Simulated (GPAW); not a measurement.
**Single-point calculation, with input and output: ZnGaAsSe**

- system: ZnGaAsSe (R3m, 4 atoms in the cell)
- method: DFT, PBE, numerical atomic orbitals sz(dzp), PAW (GPAW 26.7.0)

The structure derives from a Materials Project entry. The geometry comes from this level: r2SCAN.

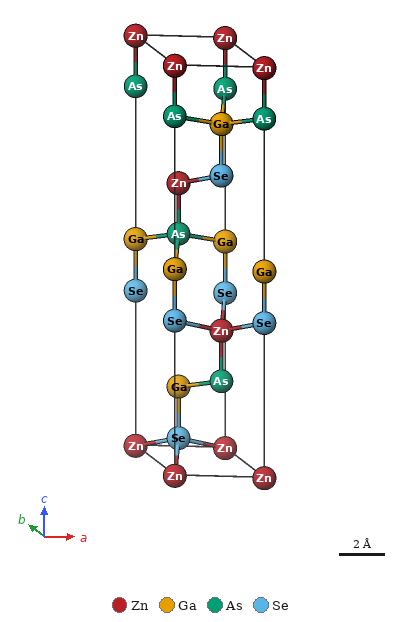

Figure 1. The input geometry (ball-and-stick view of the cell 3 times as large as that of the calculation, set on its symmetry axes, seen at an oblique angle). Near neighbours in the crystal (not all of them lie inside the picture): Zn has 1 As at 2.43 Å and 3 Se at 2.48 Å; Ga has 3 As at 2.44 Å and 1 Se at 2.47 Å; As has 3 Ga at 2.44 Å and 1 Zn at 2.43 Å; Se has 1 Ga at 2.47 Å and 3 Zn at 2.48 Å.

**The input**
```python
import json
from ase import Atoms
from gpaw import GPAW, PW, FermiDirac

atoms = Atoms(['Zn', 'Ga', 'As', 'Se'],
              cell=[[2.001571, 1.155607, 6.566696], [-2.001571, 1.155607, 6.566696], [0.0, -2.311215, 6.566696]],
              scaled_positions=[[0.00223, 0.00223, 0.00223], [0.498305, 0.498305, 0.498305], [0.125557, 0.125557, 0.125557], [0.623909, 0.623909, 0.623909]],
              pbc=True)
calc = GPAW(mode='lcao', basis='sz(dzp)', h=0.2, xc='PBE', kpts={'size': (6, 6, 6), 'gamma': True},
            occupations=FermiDirac(0.02), maxiter=100, legacy_gpaw=True, txt='gpaw.txt')
atoms.calc = calc
res = {'energy': atoms.get_potential_energy(force_consistent=True)}
res['electrons'] = calc.get_number_of_electrons()
res['k'] = calc.get_ibz_k_points().tolist()
res['levels'] = [calc.get_eigenvalues(kpt=i).tolist() for i in range(len(res['k']))]
points = [[0.0, 0.0, 0.0], [-0.5, -0.5, -0.5], [-0.5, -0.187313, -0.812687], [-0.187313, 0.187313, -0.5], [0.0, 0.0, -0.5], [0.0, 0.343656, -0.343656], [-0.343656, 0.0, -0.656344], [-0.5, 0.0, -0.5]]
bands = calc.fixed_density(kpts=points, symmetry='off', txt='bands.txt')
res['points'] = [bands.get_eigenvalues(kpt=i).tolist() for i in range(len(points))]
json.dump(res, open('results.json', 'w'))
print('free energy (eV):', round(res['energy'], 5))
```

Machine: 1 thread of Arm Neoverse V1, 24 GiB of memory available, shared host.

Launched with:
```bash
python run.py
```

**The program's output**
```
___ ___ ___ _ _ _
 |   |   |_  | | | |
 | | | | | . | | | |
 |__ |  _|___|_____|  26.7.0
 |___|_|

OpenMP: False

Versions:

Paths:

Git-hashes:

OMP_NUM_THREADS: 1

Input parameters:
  basis: sz(dzp)
  h: 0.2
  kpts: {gamma: True,
         size: (6, 6, 6)}
  maxiter: 100
  mode: lcao
  occupations: {fixmagmom: False,
                name: fermi-dirac,
                width: 0.02}
  xc: PBE

System changes: positions, numbers, cell, pbc, initial_charges, initial_magmoms

Initialize ...

species:
  Zn:
    name:    Zinc
    id:
    Z:       30.0
    valence: 12
    core:    18
    charge:  0.0  # [|e|]
    compensation charges:
      type: gauss
      rc: 0.37  # [Å]
      lmax: 2
    cutoffs:
      filter: 2.14  # [Å]
      core: 2.28  # [Å]
    projectors
    | kind |    occ | energy [eV] | rcut [Å] |
    |------|--------|-------------|----------|
    |   4s |  2.000 |      -5.977 |    1.286 |
    |   4p |  0.000 |      -1.117 |    1.270 |
    |   3d | 10.000 |     -10.142 |    1.180 |
    |    s |        |      21.234 |    1.286 |
    |    p |        |      26.095 |    1.270 |
    |    d |        |      17.070 |    1.180 |

    LCAO basis set for Zn:
      Name: sz(dzp)
      Number of radial functions: 3
      Number of spherical harmonics: 9
        l=0, rc=8.1562 Bohr: 4s-sz confined orbital
        l=1, rc=12.4062 Bohr: 4p-sz confined orbital
        l=2, rc=4.3594 Bohr: 3d-sz confined orbital
      Number of RI-basis functions 0

  Ga:
    name:    Gallium
    id:
    Z:       31.0
    valence: 3
    core:    28
    charge:  0.0  # [|e|]
    compensation charges:
      type: gauss
      rc: 0.37  # [Å]
      lmax: 2
    cutoffs:
      filter: 2.06  # [Å]
      core: 4.17  # [Å]
    projectors
    | kind |    occ | energy [eV] | rcut [Å] |
    |------|--------|-------------|----------|
    |   4s |  2.000 |      -8.945 |    1.164 |
    |   4p |  1.000 |      -2.580 |    1.164 |
    |    s |        |      18.266 |    1.164 |
    |    p |        |      24.631 |    1.164 |
    |    d |        |       0.000 |    1.164 |

    LCAO basis set for Ga:
      Name: sz(dzp)
      Number of radial functions: 2
      Number of spherical harmonics: 4
        l=0, rc=7.2656 Bohr: 4s-sz confined orbital
        l=1, rc=10.3438 Bohr: 4p-sz confined orbital
      Number of RI-basis functions 0

  As:
    name:    Arsenic
    id:
    Z:       33.0
    valence: 5
    core:    28
    charge:  0.0  # [|e|]
    compensation charges:
      type: gauss
      rc: 0.33  # [Å]
      lmax: 2
    cutoffs:
      filter: 1.87  # [Å]
      core: 2.96  # [Å]
    projectors
    | kind |    occ | energy [eV] | rcut [Å] |
    |------|--------|-------------|----------|
    |   4s |  2.000 |     -14.487 |    1.058 |
    |   4p |  3.000 |      -5.196 |    1.058 |
    |    s |        |      12.725 |    1.058 |
    |    p |        |      22.016 |    1.058 |
    |    d |        |       0.000 |    1.058 |

    LCAO basis set for As:
      Name: sz(dzp)
      Number of radial functions: 2
      Number of spherical harmonics: 4
        l=0, rc=6.1250 Bohr: 4s-sz confined orbital
        l=1, rc=7.9531 Bohr: 4p-sz confined orbital
      Number of RI-basis functions 0

  Se:
    name:    Selenium
    id:
    Z:       34.0
    valence: 6
    core:    28
    charge:  0.0  # [|e|]
    compensation charges:
      type: gauss
      rc: 0.27  # [Å]
      lmax: 2
    cutoffs:
      filter: 1.77  # [Å]
      core: 2.67  # [Å]
    projectors
    | kind |    occ | energy [eV] | rcut [Å] |
    |------|--------|-------------|----------|
    |   4s |  2.000 |     -17.277 |    0.847 |
    |   4p |  4.000 |      -6.512 |    1.005 |
    |    s |        |       9.935 |    0.847 |
    |    p |        |      20.699 |    1.005 |
    |    d |        |       0.000 |    0.847 |

    LCAO basis set for Se:
      Name: sz(dzp)
      Number of radial functions: 2
      Number of spherical harmonics: 4
        l=0, rc=5.7344 Bohr: 4s-sz confined orbital
        l=1, rc=7.2656 Bohr: 4p-sz confined orbital
      Number of RI-basis functions 0

Reference energy: -229352.503913  # eV

Spin-paired calculation

Convergence criteria:
 Maximum [total energy] change in last 3 cyles: 0.0005 eV / valence electron
 Maximum integral of absolute [dens]ity change: 0.0001 electrons / valence electron
 Maximum integral of absolute [eigenst]ate change: 4e-08 eV^2 / valence electron
 Maximum number of scf [iter]ations: 100
 (Square brackets indicate name in SCF output, whereas a 'c' in
 the SCF output indicates the quantity has converged.)

Symmetries present (total): 2

  ( 1  0  0)  ( 0  1  0)
  ( 0  1  0)  ( 1  0  0)
  ( 0  0  1)  ( 0  0  1)

216 k-points: 6 x 6 x 6 Monkhorst-Pack grid + [1/12,1/12,1/12]
68 k-points in the irreducible part of the Brillouin zone
       k-points in crystal coordinates                weights
   0:     0.00000000    0.00000000    0.00000000          1/216
   1:     0.00000000    0.00000000    0.16666667          2/216
   2:     0.00000000    0.00000000    0.33333333          2/216
   3:     0.00000000    0.00000000    0.50000000          1/216
   4:     0.16666667   -0.16666667    0.00000000          2/216
   5:     0.16666667   -0.16666667    0.16666667          4/216
   6:     0.16666667   -0.16666667    0.33333333          4/216
   7:     0.16666667   -0.16666667    0.50000000          2/216
   8:     0.16666667    0.00000000   -0.33333333          4/216
   9:     0.16666667    0.00000000   -0.16666667          4/216
          ...
  67:     0.50000000    0.50000000    0.50000000          1/216

Wave functions: LCAO
  Diagonalizer: Serial LAPACK
  Atomic Correction: dense with blas
  Data-type: complex

Occupation numbers: Fermi-Dirac:
  width: 0.0200  # eV

Eigensolver
   LCAO using direct dense diagonalizer

Densities:
  Coarse grid: 16*16*16 grid
  Fine grid: 32*32*32 grid
  Total Charge: 0.000000

Density mixing:
  Method: separate
  Backend: msr1
  Linear mixing parameter: 0.05
  old densities: 10
  Width of damping distribution: 1.1
  Damping of long wavelength oscillations: 20

Hamiltonian:
  XC and Coulomb potentials evaluated on a 32*32*32 grid
  Using the PBE Exchange-Correlation functional
  Interpolation: tri-quintic (5. degree polynomial)
  Poisson solver: FastPoissonSolver using
    Stencil: 12*3+1=37 point O(h^6) finite-difference Laplacian
    FFT axes: [np.int64(0), np.int64(1), np.int64(2)]
    FST axes: []

XC parameters: PBE with 2 nearest neighbor stencil

Memory estimate:
  Process memory now: 116.37 MiB
  Calculator: 11.69 MiB
    Density: 6.51 MiB
      Arrays: 0.81 MiB
      Localized functions: 5.07 MiB
      Mixer: 0.62 MiB
    Hamiltonian: 0.88 MiB
      Arrays: 0.53 MiB
      XC: 0.00 MiB
      Poisson: 0.00 MiB
      vbar: 0.35 MiB
    Wavefunctions: 4.29 MiB
      C [qnM]: 0.44 MiB
      S, T [2 x qmm]: 0.92 MiB
      P [aqMi]: 0.08 MiB
      BasisFunctions: 2.87 MiB
      Eigensolver: 0.00 MiB

Total number of cores used: 1

Number of atoms: 4
Number of atomic orbitals: 21
Number of bands in calculation: 20
Number of valence electrons: 26
Bands to converge: occupied

... initialized

Initializing position-dependent things.

Density initialized from atomic densities

       Se

       Ga

       As

       Zn

Atomic positions and initial magnetic moments

Positions:
   0 Zn     0.000000   -0.000000    0.043931    ( 0.0000,  0.0000,  0.0000)
   1 Ga     0.000000   -0.000000    9.816652    ( 0.0000,  0.0000,  0.0000)
   2 As     0.000000   -0.000000    2.473484    ( 0.0000,  0.0000,  0.0000)
   3 Se    -0.000000   -0.000001   12.291062    ( 0.0000,  0.0000,  0.0000)

Unit cell:
           periodic     x           y           z      points  spacing
  1. axis:    yes    2.001571    1.155607    6.566696    16     0.2134
  2. axis:    yes   -2.001571    1.155607    6.566696    16     0.2134
  3. axis:    yes    0.000000   -2.311215    6.566696    16     0.2134

  Lengths:   6.961552   6.961552   6.961552
  Angles:   33.418826  33.418826  33.418831

Effective grid spacing dv^(1/3) = 0.2813

iter:   1   -10.401201        c
iter:   2   -10.376985        c -1.16
iter:   3   -10.250133        c -1.19
iter:   4   -10.247381        c -2.03
iter:   5   -10.247119c       c -2.74
iter:   6   -10.247108c       c -3.60
iter:   7   -10.247106c       c -3.81
iter:   8   -10.247106c       c -5.01c

Converged after 8 iterations.

Dipole moment: (0.000000, -0.000027, -27.104998) |e|*Ang

Energy contributions relative to reference atoms: (reference = -229352.503913)

Kinetic:        +41.940433
Potential:      -34.507260
External:        +0.000000
XC:             -18.538835
Entropy (-ST):   -0.000000
Local:           +0.858556
SIC:             +0.000000
--------------------------
Free energy:    -10.247106
Extrapolated:   -10.247106

Showing only first 2 kpts
 Kpt  Band  Eigenvalues  Occupancy
  0    11      4.32335    2.00000
  0    12      4.32345    2.00000
  0    13      5.11138    0.00000
  0    14      6.40532    0.00000

  1    11      3.77982    2.00000
  1    12      3.78763    2.00000
  1    13      6.77610    0.00000
  1    14      7.66136    0.00000

Fermi level: 4.74418

Gap: 0.788 eV
Transition (v -> c):
  (s=0, k=0, n=12, [0.00, 0.00, 0.00]) -> (s=0, k=0, n=13, [0.00, 0.00, 0.00])
No difference between direct/indirect transitions

free energy (eV): -10.24711
```

**Summary**

- outcome: converged
- space group (tolerance 0.01 Å): R3m (160)
- electrons treated: 26
- free energy relative to the program's reference atoms: −10.2471 eV
- band gap: 0.79 eV
- wall time: 19 s
- peak memory: 0.16 GiB
